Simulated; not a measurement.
## InBi (space group P4/nmm, No. 129): the states at the Fermi level

```
CELL_PARAMETERS angstrom
4.95890 0.00000 0.00000
0.00000 4.95890 0.00000
0.00000 0.00000 4.83960
ATOMIC_POSITIONS crystal
In 0.00000 0.00000 0.00000
In 0.50000 0.50000 0.00000
Bi 0.00000 0.50000 0.39180
Bi 0.50000 0.00000 0.60820
```

All numbers here come from DFT PBE, scalar-relativistic, plane waves, PAW; levels and slopes on a dense k mesh at the converged density. No spin polarisation. Mesh 24×24×24, interpolated with the band slopes. Cell and positions as given, without relaxation.

Part 1: The sheets

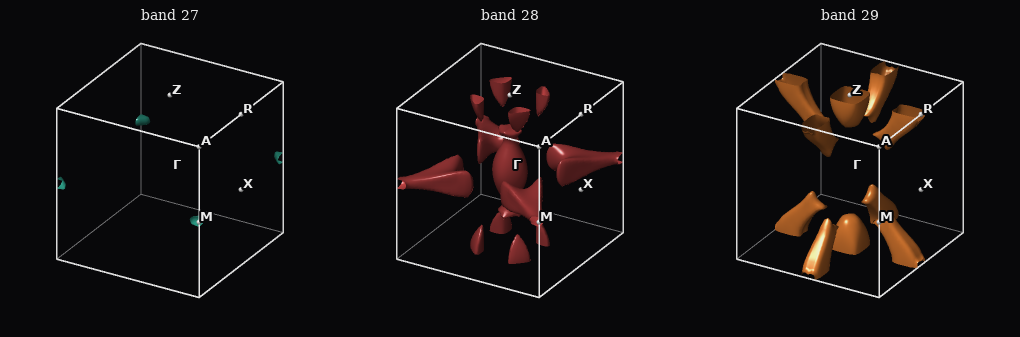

Computed Fermi surface of this crystal. Each panel holds one band. The brighter face of a sheet looks towards empty states.

Describe the Fermi surface sheet by sheet.

Answer. Three bands cross the Fermi level; this is a three-dimensional metal. One further band (30) crosses it only in tiny pockets, up to 41 meV deep, and is left out of the picture of the sheets.

Band 27: one hole pocket centred at M, no more than about three mesh steps wide (0.05 % of the zone).
Band 28: one hole pocket centred at M (2.6 % of the zone), one hole pocket centred at Γ (1.1 % of the zone) and four hole pockets on the A–Z line (each 0.14 % of the zone).
Band 29: two electron pockets centred at R (each 1.6 % of the zone) and one electron pocket centred at Z (1.1 % of the zone).
A pocket cut by a face of the zone is counted once with the part on the opposite face.

How large are the density of states and the plasma frequency?

Answer. The density of states at the Fermi level is 1.0 states/eV per primitive cell. The intraband plasma frequencies along the cartesian axes x, y and z of the cell as given are 3.8, 3.8 and 3.0 eV.

Part 2: Speeds

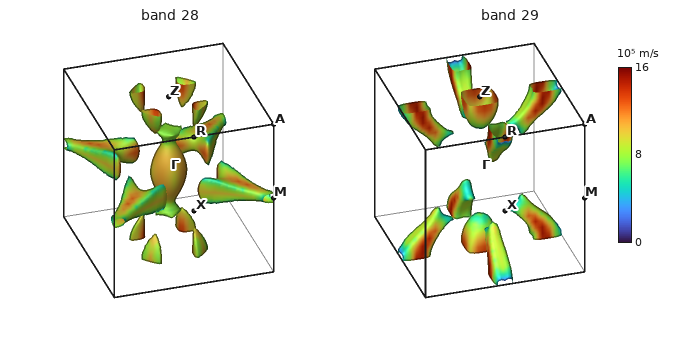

Fermi surface of this crystal (the two sheets of greatest area among three bands), coloured by the Fermi speed.

Give the range and mean of the Fermi speed for each band.

Answer. Band 28: 6.3 to 12 × 10⁵ m/s over most of the sheet, 8.8 × 10⁵ m/s on average over states. Band 29: 5.1 to 14 × 10⁵ m/s over most of the sheet, 8.1 × 10⁵ m/s on average over states.

Part 3: Cuts and bands

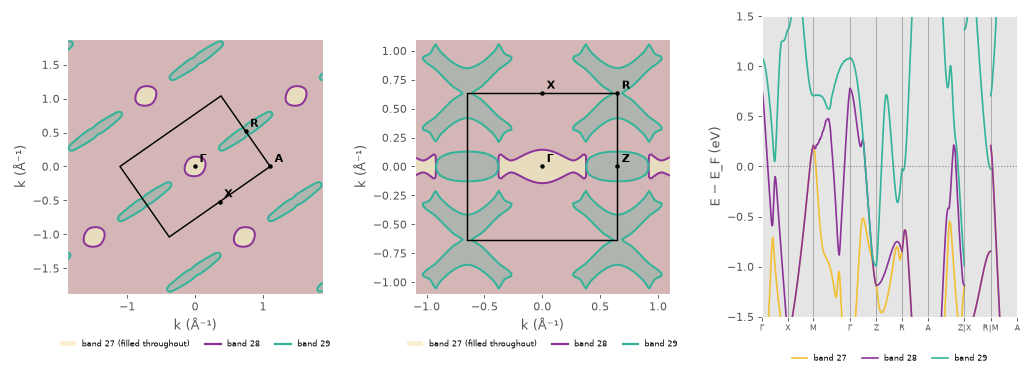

This crystal: cuts through the Fermi surface in the plane through Γ, A and R and the plane through Γ, Z and R, filled states shaded, and the bands that cross the Fermi level.

For each band, read its level at the labelled points (eV from the Fermi level).

Answer.
```
   band      Γ      Z      M      A      R      X
band 27  below  −1.19  +0.21  below  −0.85  below
band 28  +0.78  −1.19  +0.21  below  −0.85  below
band 29  +1.08  −0.99  +0.71  above  −0.03  +1.36
```

Negative values are filled states; "above" and "below" lie outside the plotted window.

Spin-orbit coupling is left out; with In and Bi it can split, shift or remove sheets. A band edge lies within 0.03 eV of the Fermi level, so pockets and density of states there aren't settled. Necks and pockets thinner than about two mesh steps aren't resolved, so separate pockets may in truth be joined.

Cost: 4.3 min on 1 thread of Arm Neoverse V1 (shared host), peak memory 2.1 GiB.
